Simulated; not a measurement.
Read the following structure.

```cif
data_structure
_symmetry_space_group_name_H-M 'P 63/m m c'
_symmetry_Int_Tables_number 194
_cell_length_a 4.4028
_cell_length_b 4.4028
_cell_length_c 11.8290
_cell_angle_alpha 90.000
_cell_angle_beta 90.000
_cell_angle_gamma 120.000
_cell_volume 198.58
loop_
_atom_site_label
_atom_site_type_symbol
_atom_site_symmetry_multiplicity
_atom_site_Wyckoff_symbol
_atom_site_fract_x
_atom_site_fract_y
_atom_site_fract_z
_atom_site_occupancy
Bi1 Bi 2 d 0.33333 0.66667 0.75000 1
```

Q: Summarise the structure in words.

A: The element is bismuth. The cell holds two atoms.

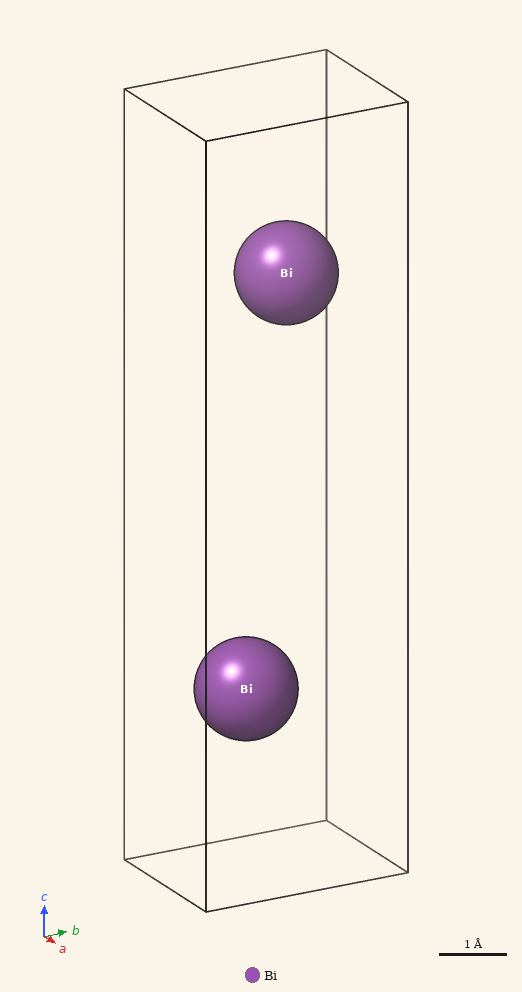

The image is a spheres-only drawing of a crystal, viewed slightly off an axis. The lines enclose the simulation cell; boundary atoms appear with their images. Colours: bismuth purple.

Provenance: a structure as deposited in the Crystallography Open Database. The cell was then strained or its atoms displaced on purpose. It went into a calculation with the program.

Cost: the PBEsol single point behind this (2 atoms in its input) took 4.8 s of wall time on one thread (processor not recorded). The program was a development build.
